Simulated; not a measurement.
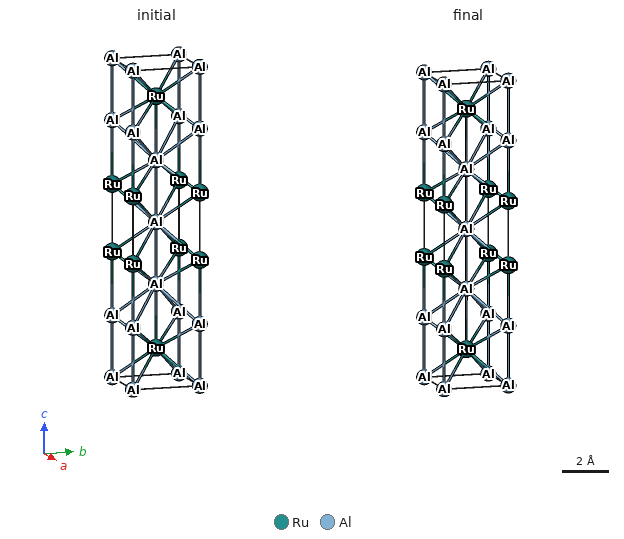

The structure of solid Al$_{3}$Ru$_{2}$ (set up in I4/mmm) before (left) and after (right) a relaxation, at one scale.

Style: ball-and-stick. Shown: the conventional cell (2 times the calculation's cell), slightly off an axis. Lengths and directions refer to the drawn axes.

The run lets cell and atoms move.

Theory: Kohn-Sham DFT of a periodic cell, PBEsol, built-in PAW.

Input file:
```yaml
crystal:
  lattice:
    - [-1.538900875, 1.538900875, 7.14310203]
    - [1.538900875, -1.538900875, 7.14310203]
    - [1.538900875, 1.538900875, -7.14310203]
  atoms:
    - { symbol: Ru, position: [0.39413143, 0.39413143, 0.0] }
    - { symbol: Ru, position: [0.60586857, 0.60586857, 0.0] }
    - { symbol: Al, position: [0.19381538, 0.19381538, 0.0] }
    - { symbol: Al, position: [0.80618462, 0.80618462, 0.0] }
    - { symbol: Al, position: [0.0, 0.0, 0.0] }
hamiltonian:
  xc: pbesol
  pseudopotentials: { kind: paw }
kpoints:
  mp_grid: { grid: [12, 12, 12] }
scf:
  occupations: { method: fermi_dirac, width: 0.05 }
output:
  forces: true
  stress: true
  eigenvalues: true
  write_density: true
  write_potential: true
  elf: true
  volumetric_format: npy
relax:
  f_tol: 0.01
  max_steps: 40
  cell: { stress_tol: 0.05, p_target: 30.0 }
```

Command:
```bash
dft run input.yaml --threads 2 --pin off --max-ram 5632MiB --backend cpu --events-out ev --progress --plain --runs-dir out
```

Q: Summarise the run.

A: After 5 accepted moves (6 points after the start) the energy has risen by 128 meV per atom. With the target pressure of 30 GPa, the enthalpy E + pV changes by −172 meV per atom. The largest force component goes from 0.08 to 0.0018 eV/Å. Pressure: −0.97 GPa at the start and 29.99 GPa at the end. At 1 point the geometry stayed and the basis and grid were re-selected for the new cell (energy shift of 0.5 meV per atom at most each time). The largest moves relative to the cell, 0.031 Å, are those of Al atoms. By element the largest moves are Al 0.031 Å, Ru 0.006 Å. The volume changes by −11.8 %, with a = b 3.078 → 2.956 Å (−3.9 %), c 14.286 → 13.649 Å (−4.5 %). Among the contacts that change: Al–Ru 2.862 → 2.710 Å, Ru–Ru 3.025 → 2.877 Å, Al–Al 2.704 → 2.557 Å, Al–Ru 2.650 → 2.538 Å. The space group stays I4/mmm (No. 139).

Timing: the PBEsol cell relaxation behind this (5 atoms in its input) took 43 s of wall time on 2 threads of AMD EPYC 7R43 (Zen 3), with a peak memory of 0.58 GiB. The host was shared, and the program was a development build.
